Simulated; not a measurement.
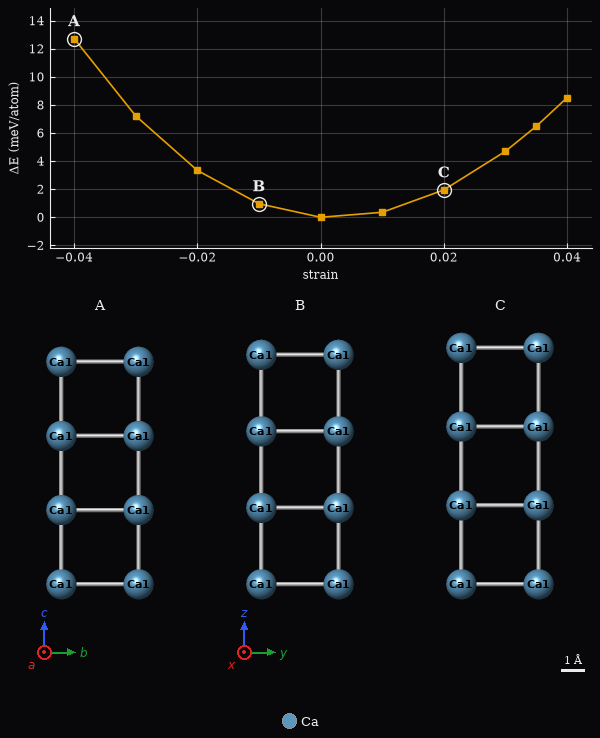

A scan of crystalline Ca (Pm-3m): the cell is strained along z alone, with the atoms kept at their fractional coordinates. x, y and z are the Cartesian axes of the input. The lettered frames are marked on the plot. The picture is a ball-and-stick view of the cell of the calculation, repeated 3 × 1 × 3 with one cell outlined, seen along the a axis.

Theory: DFT PBEsol, scalar-relativistic, plane waves, PAW. Settings: plane-wave cutoff 420 eV; k-point mesh 18 × 18 × 18; occupations gaussian; smearing width 0.15 eV; no spin polarisation. Energies (free energies at the smearing named) are counted from the relaxed crystal.

### Describe the profile.

Of the computed points the lowest is at the strain 0.00, 0.0 meV/atom. At the ends of the scan the energy is 12.7 meV/atom (−0.04) and 8.5 meV/atom (0.04). The curvature at zero strain, (1/V) d²E/dε², is about 52 GPa; it is C₃₃ with clamped ions. The distortion takes the space group from Pm-3m to P4/mmm. At the strain −0.04 the cell of the drawing goes c 3.447 → 3.309 Å.

Time and hardware: 10 of the runs behind this (PBEsol single point) took 3.6 to 17 s of wall time each (median 12 s), on one thread (processor not recorded). The program was a development build.
